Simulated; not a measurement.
CsI: several calculations on one system

**1. Scan**

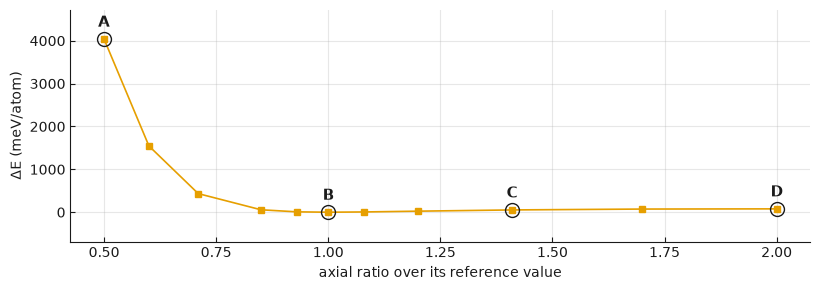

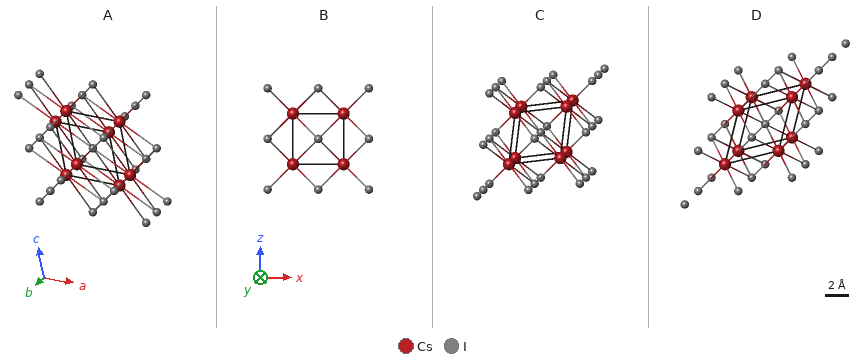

Energy scan for crystalline CsI (Pm-3m), in which the ratio of the cell's length along [111] to its lengths across, counted as 1 for the reference, is changed at fixed volume (a trigonal path), with the atoms kept at their fractional coordinates. x, y and z are the Cartesian axes of the input. The lettered frames are marked on the plot. A ball-and-stick model of the cell of the calculation, seen along the b axis.

Theory: DFT PBE, scalar-relativistic, plane waves, PAW. (plane-wave cutoff 420 eV; k-point mesh 6 × 6 × 6; occupations gaussian; smearing width 0.05 eV; no spin polarisation). Energies (free energies at the smearing named) are counted from the cell as listed in its source, which wasn't relaxed.

**Describe the profile.**

Of the computed points the lowest is at the relative ratio 1.00, 0 meV/atom. At the ends of the scan the energy is 4037 meV/atom (0.50) and 78 meV/atom (2.00). The unrelaxed reference is under a pressure of 0.8 GPa. The distortion takes the space group from Pm-3m to R-3m, except for Fm-3m at 2.00. At the relative ratio 2.00 the cell of the drawing goes a 4.567 → 5.126 Å, b 4.567 → 5.126 Å, c 4.567 → 5.126 Å, α 90.0° → 60.0°, β 90.0° → 60.0°, γ 90.0° → 60.0°. The band gap on the mesh, 3.89 eV in the reference, closes at 0.50.

**2. Scan**

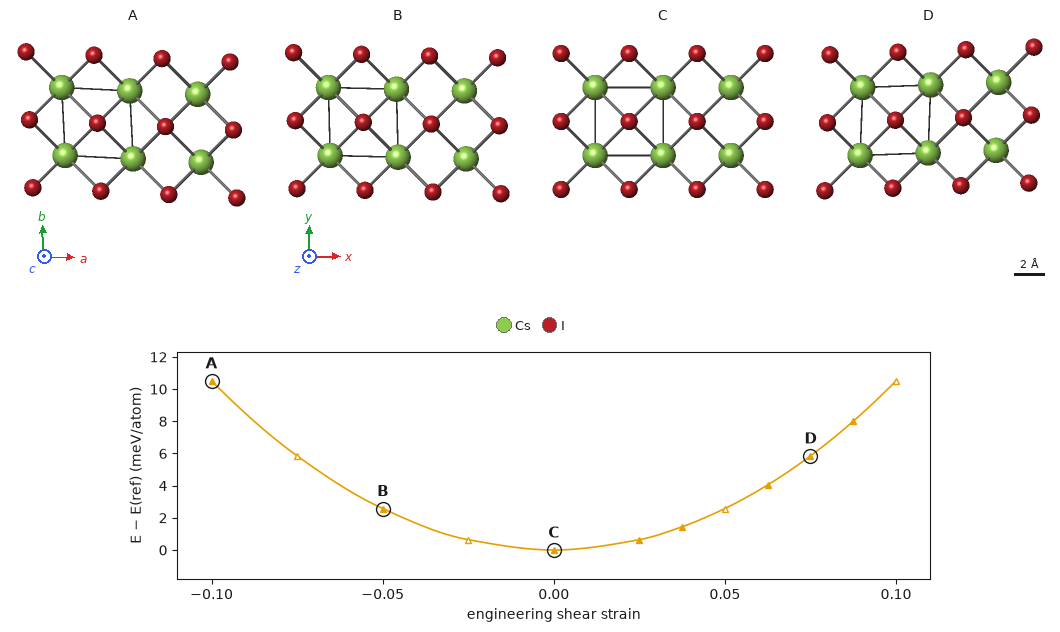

Energy scan for solid CsI (Pm-3m), in which the cell is strained in shear in the xy plane, with the atoms kept at their fractional coordinates. x, y and z are the Cartesian axes of the input. The lettered frames are marked on the plot. Hollow markers are points alike by symmetry, not computed again. Style: ball-and-stick. Shown: the cell of the calculation, repeated 2 × 1 × 2 with one cell outlined, along the c axis.

All numbers below come from DFT PBE, scalar-relativistic, plane waves, PAW. Set-up: plane-wave cutoff 420 eV; k-point mesh 6 × 6 × 6; occupations gaussian; smearing width 0.05 eV; no spin polarisation. Energies (free energies at the smearing named) are counted from the cell as listed in its source, which wasn't relaxed.

What does the scan show?

Answer. Of the computed points the lowest is at the strain 0.00, 0.0 meV/atom. At the ends of the scan the energy is 10.5 meV/atom (−0.10) and 10.5 meV/atom (0.10). The unrelaxed reference is under a pressure of 0.8 GPa. The distortion takes the space group from Pm-3m to Cmmm. At the strain −0.10 the cell of the drawing goes a 4.567 → 4.572 Å, b 4.567 → 4.572 Å, γ 90.0° → 95.7°.

**3. Energy map**

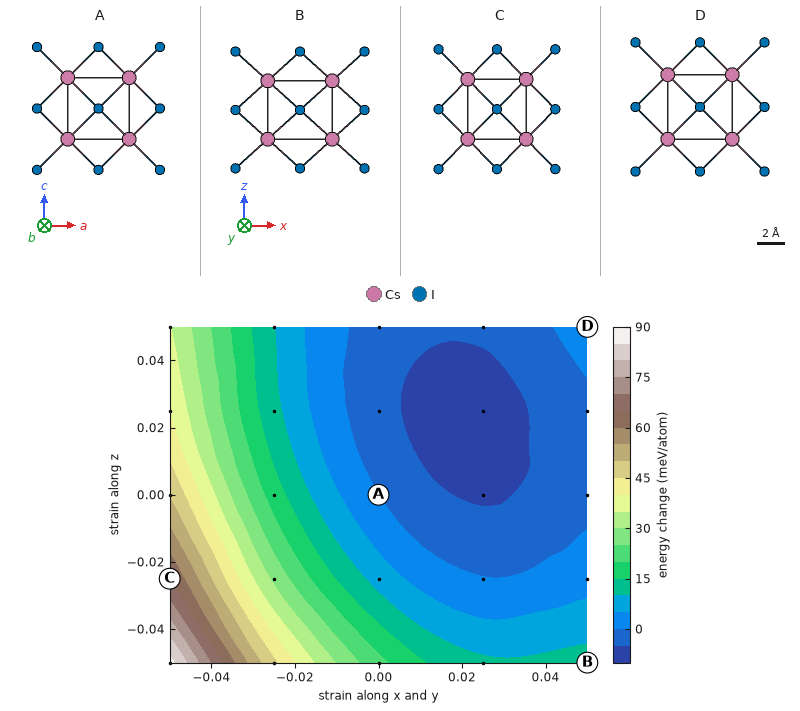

Solid CsI (Pm-3m): the cell is strained equally along x and y and separately along z, with the atoms kept at their fractional coordinates. x, y and z are the Cartesian axes of the input. The map is interpolated between the computed points (dots). The lettered frames are marked on it. The picture is a ball-and-stick view of the cell of the calculation, seen along the b axis.

All numbers below come from an electronic-structure code, DFT PBE, scalar-relativistic, plane waves, PAW. Settings: plane-wave cutoff 420 eV; k-point mesh 6 × 6 × 6; occupations gaussian; smearing width 0.05 eV; no spin polarisation. Energies (free energies at the smearing named) are counted from the cell as listed in its source, which wasn't relaxed.

Describe the energy landscape.

Answer. In pairs of (strain along x and y; strain along z): the lowest computed point lies at (0.025, 0.025) (−6.9 meV/atom), the highest at (−0.050, −0.050) (86.9 meV/atom). The valley is tilted: raising the in-plane strain is made harder by raising the strain along z. Over the ranges scanned the energy rises more along the first axis, the in-plane strain. The pressure runs from −0.7 GPa at (0.050, 0.050) to 3.8 GPa at (−0.050, −0.050). The frames lie at A (0.000, 0.000): 0.0 meV/atom, B (0.050, −0.050): 12.0 meV/atom, C (−0.050, −0.025): 65.1 meV/atom, D (0.050, 0.050): 2.6 meV/atom.

Run times: 43 of the runs behind this (PBE single point; inputs of 2 atoms) needed 1.6 to 5.7 s of wall time each (median 4.1 s), on one thread of Arm Neoverse V2 (where recorded). Launch command of the longest: `dft run input.yaml --threads 1 --pin off --max-ram 1228MiB --backend cpu --events-out ev --progress --plain --runs-dir out`. Some hosts were shared, and the program was a development build.
